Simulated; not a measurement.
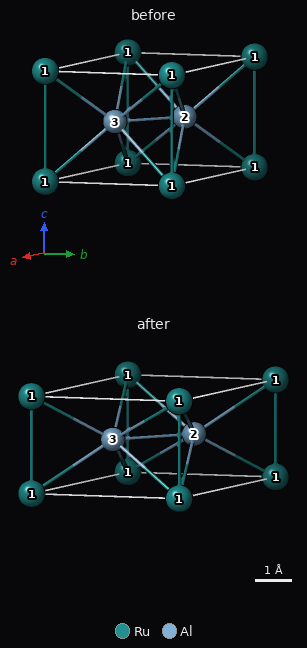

The structure of crystalline Al$_{2}$Ru (a generated structure, set up in P6/mmm) (coarse preliminary run) before (top) and after (bottom) a relaxation, at one scale.

A ball-and-stick model of the cell of the calculation, seen from a free direction.

Case: B → Al, Fe → Ru on all its sites, cell and atoms relaxed.

The calculation used an electronic-structure code, DFT PBEsol, scalar-relativistic, plane waves, PAW. Settings: plane-wave cutoff 420 eV; k-point mesh 6 × 6 × 6; occupations gaussian; smearing width 0.1 eV; no spin polarisation; cell and atoms relaxed; force threshold 0.05 eV/Å; at most 60 steps.

Describe what moved and what it gained.

Answer. No atom moves by more than 0.005 Å relative to the cell. Cell: a = b 3.587 → 4.179 Å (+16.5 %), c 3.139 → 2.764 Å (−12.0 %). Volume +19.5 %. Some distances before and after: Ru1–Ru1 3.139 → 2.764 Å, Al2–Al3 2.071 → 2.413 Å, Ru1–Al2 2.598 → 2.780 Å. The space group stays P6/mmm (No. 191). The energy falls by 1287 meV per atom in 6 accepted moves (8 points after the start). All forces vanish by symmetry, so only the cell relaxes. Pressure: 64.90 GPa at the start and 0.32 GPa at the end. At 2 points the geometry stayed and the basis and grid were re-selected for the new cell (energy shift of 17.4 meV per atom at most each time).

Time and hardware: the PBEsol cell relaxation behind this (3 atoms in its input) needed 10 s of wall time on one thread of Arm Neoverse V2, with a peak memory of 0.28 GiB. Launch command: `dft run input.yaml --threads 1 --pin off --max-ram 2560MiB --backend cpu --events-out ev --progress --plain --runs-dir out`. The host was shared, so the time is rough. The program was a development build.
